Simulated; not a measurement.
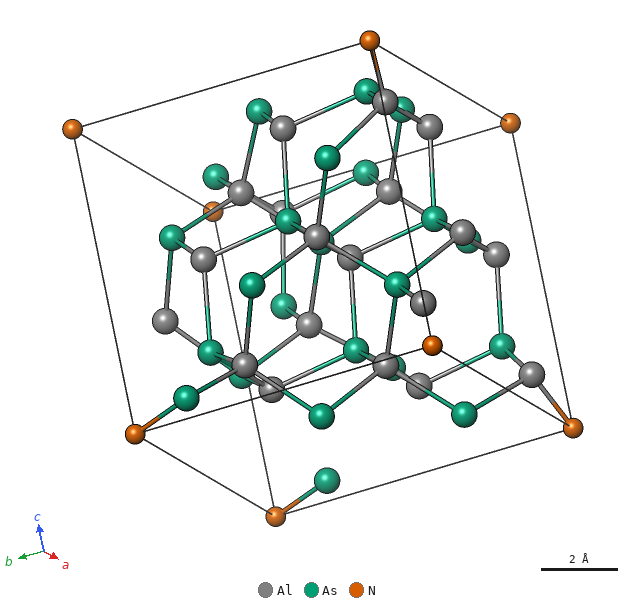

The figure gives a ball-and-stick picture of the atoms, viewed from a general direction. Atoms at the boundary of the simulation cell (the box) are drawn once for each face, edge or corner they touch. Cell: a = 9.649 Å, b = 9.649 Å, c = 9.649 Å, α = 77.85°, β = 77.85°, γ = 77.85°.

- The stoichiometry is Al18As18N.
- Its symmetry is the lowest possible, P1.
- It has 37 atoms to the cell (18 Al, 18 As, 1 N).

Provenance: a structure listed in the Materials Project, repeated into a supercell with a point defect put in. The atoms were relaxed in a fixed cell with the program, DFT PBE, scalar-relativistic, plane waves, PAW.

The PBE relaxation behind this (37 atoms in its input) took 3.2 min of wall time on 4 threads of Intel Xeon 6975P-C (Granite Rapids), with a peak memory of 3.3 GiB. The host was shared, so the time is rough. The program was a development build.
